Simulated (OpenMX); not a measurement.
# Energy of Re along an even scaling of the cell

System: Re (4 atoms in the cell).
Method: Kohn-Sham DFT of a periodic cell, PBE, OpenMX 2013 PBE set, no spin polarisation (OpenMX 3.8.5).

The 7 runs differ only in the geometry, by an even scaling of the cell at fixed fractional positions. The structure derives from a Materials Project entry.

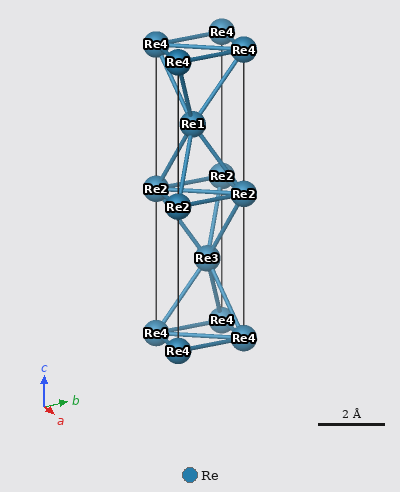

Figure 1. The structure of run 4 (ball-and-stick view of the cell of the calculation, seen at an oblique angle; atoms are numbered from 1 in the order of the input). An atom can appear more than once, as a periodic image.

**Input of run 4**
```
System.CurrrentDirectory             ./
System.Name                          Re
DATA.PATH                            ./DFT_DATA13
level.of.stdout                      1
level.of.fileout                     0
Species.Number                       1
<Definition.of.Atomic.Species
  Re  Re7.0-s3p2d2           Re_PBE13
Definition.of.Atomic.Species>

Atoms.Number                         4
Atoms.SpeciesAndCoordinates.Unit     FRAC
<Atoms.SpeciesAndCoordinates
    1  Re    0.6666666667    0.3333333333    0.7500000000   7.500  7.500
    2  Re    0.0000000000    0.0000000000    0.5000000000   7.500  7.500
    3  Re    0.3333333333    0.6666666667    0.2500000000   7.500  7.500
    4  Re    0.0000000000    0.0000000000    0.0000000000   7.500  7.500
Atoms.SpeciesAndCoordinates>

Atoms.UnitVectors.Unit               Ang
<Atoms.UnitVectors
     2.7663873939    0.0000000000    0.0000000000
    -1.3831936969    2.3957617598    0.0000000000
     0.0000000000    0.0000000000    8.9388451600
Atoms.UnitVectors>

scf.XcType                           GGA-PBE
scf.SpinPolarization                 off
scf.ElectronicTemperature            580.226
scf.energycutoff                     400.0
scf.maxIter                          100
scf.EigenvalueSolver                 band
scf.Kgrid                            11 11 3
scf.Mixing.Type                      rmm-diisk
scf.Init.Mixing.Weight               0.05
scf.Min.Mixing.Weight                0.001
scf.Max.Mixing.Weight                0.3
scf.Mixing.History                   25
scf.Mixing.StartPulay                8
scf.criterion                        1.0e-8
scf.stress.tensor                    on
MD.Type                              nomd
Band.dispersion                      on
Band.Nkpath                          9
<Band.kpath
   13   0.000000  0.000000  0.000000    0.500000  0.000000  0.000000  G M
    7   0.500000  0.000000  0.000000    0.333333  0.333333  0.000000  M K
   15   0.333333  0.333333  0.000000    0.000000  0.000000  0.000000  K G
    4   0.000000  0.000000  0.000000    0.000000  0.000000  0.500000  G A
   13   0.000000  0.000000  0.500000    0.500000  0.000000  0.500000  A L
    7   0.500000  0.000000  0.500000    0.333333  0.333333  0.500000  L H
   15   0.333333  0.333333  0.500000    0.000000  0.000000  0.500000  H A
    4   0.500000  0.000000  0.500000    0.500000  0.000000  0.000000  L M
    4   0.333333  0.333333  0.000000    0.333333  0.333333  0.500000  K H
Band.kpath>
```

Command:
```bash
openmx Re.dat -nt 1 > Re.std
```

Lattice vectors (Å) and fractional positions of run 4:
```
   2.766387    0.000000    0.000000
  -1.383194    2.395762    0.000000
   0.000000    0.000000    8.938845
Re  0.666667  0.333333  0.750000
Re  0.000000  0.000000  0.500000
Re  0.333333  0.666667  0.250000
Re  0.000000  0.000000  0.000000
```

Run 6 has the same physical settings and fractional positions; its lattice vectors (Å) are:
```
   2.802791    0.000000    0.000000
  -1.401396    2.427289    0.000000
   0.000000    0.000000    9.056475
```

**Results, with one run withheld**

| run | volume per atom (Å³) | free energy per atom, from the lowest run given (meV) |
| --- | --- | --- |
| 1 | 13.922 | 109.70 |
| 2 | 14.218 | 57.14 |
| 3 | 14.515 | 22.49 |
| 4 | 14.811 | 3.96 |
| 5 | 15.107 | 0.00 |
| 6 | 15.403 | ? |
| 7 | 15.699 | 29.49 |

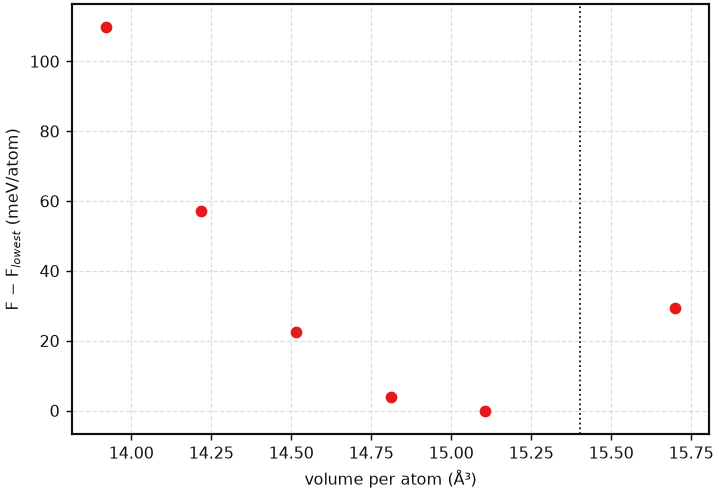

Figure 2. Free energy per atom of the runs given; the dotted line marks run 6.

What should run 6 give?

A cubic polynomial in V^(−2/3) (the Birch–Murnaghan form), fitted to the 6 runs given, misses them by at most 0.04 meV per atom. With x = V^(−2/3) − 0.16670 Å⁻², it reads F = 9.5672 + 7538.5 x + 1.4456e+06 x² + 2.0847e+06 x³ (meV per atom). At run 6 it gives 8.92 meV per atom, and the run itself gives 8.95. The fit has its minimum at 15.046 Å³ per atom, where V d²F/dV² gives 364 GPa. Cell shape and fractional positions are held, so this is the stiffness under even scaling; the relaxed bulk modulus wasn't computed.

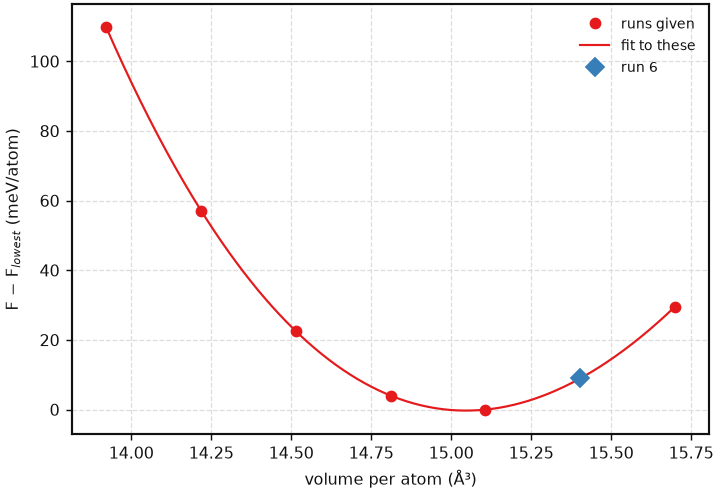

Figure 3. The fit and the withheld run.

**Some lines of the output (run 6)**
```
[...]
  Cell_Volume =    415.784108706408 (Bohr^3)
        Total energy (Hartree) at MD = 1
   kloop=0
   kloop=1
   kloop=181
```

Notes: Spin–orbit coupling is left out, which matters for Re. With a small basis of atomic orbitals these values can differ much from converged plane-wave results.

Wall time of the runs with 4 atoms in the input: PBE single point (6 runs), 3.3 to 4.5 min each; PBE band structure, 4 min. They ran on one thread of Arm Neoverse V1. This isn't a like-for-like benchmark. The hosts were shared with other jobs.
